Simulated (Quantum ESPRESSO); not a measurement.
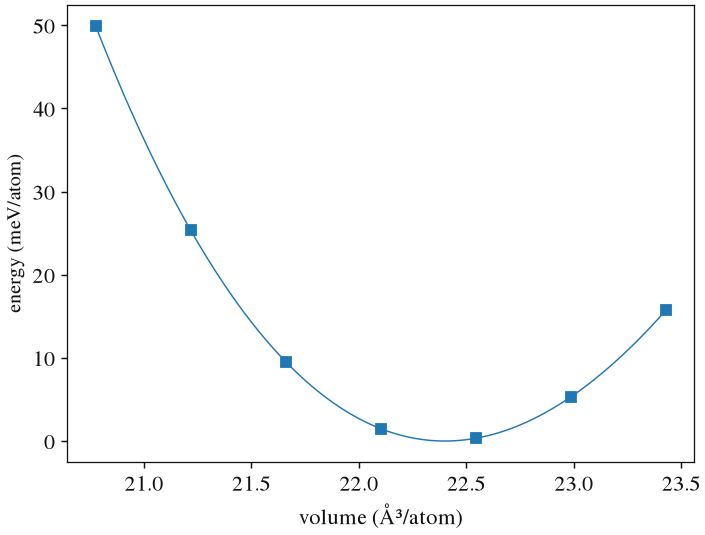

The plot gives the computed energy against volume.

Computed with Quantum ESPRESSO 7.5: plane-wave DFT, no spin polarisation; energies at scaled volumes of the given cell, shape and fractions fixed, counted from the fit's minimum, third-order Birch-Murnaghan fit. Level: r2SCAN.

Question: For which of these solids was it computed?
A. CaO, Fm-3m (No. 225)
B. Sn₂Pt, Fm-3m (No. 225)
C. Sb, Fm-3m (No. 225)

Answer: B, Sn₂Pt: energy from 0.33 meV/atom to 49.92 meV/atom, V0 22.4 Å³/atom, B0 117 GPa. The others give: CaO, energy from 0.30 meV/atom to 20.74 meV/atom, V0 13.78 Å³/atom, B0 116 GPa; Sb, energy from 0.38 meV/atom to 28.91 meV/atom, V0 26.89 Å³/atom, B0 66.5 GPa.

For CaO, limits of the calculation: potentials made for another functional.

For Sb, limits of the calculation: potentials made for another functional.

For Sn₂Pt, limits of the calculation: coarse k mesh; potentials made for another functional; spin-orbit coupling left out, heavy elements.

Time and hardware: 3 timed runs behind this (r2SCAN equation of state) needed 9.5 to 20 min of wall time each, on 2 MPI ranks of Arm Neoverse V1 or Intel Xeon 6975P-C (Granite Rapids). Launch command: `OMP_NUM_THREADS=1 mpirun -n 2 pw.x -nk 2 -in pw.in > pw.out`. The hosts were shared with other jobs.
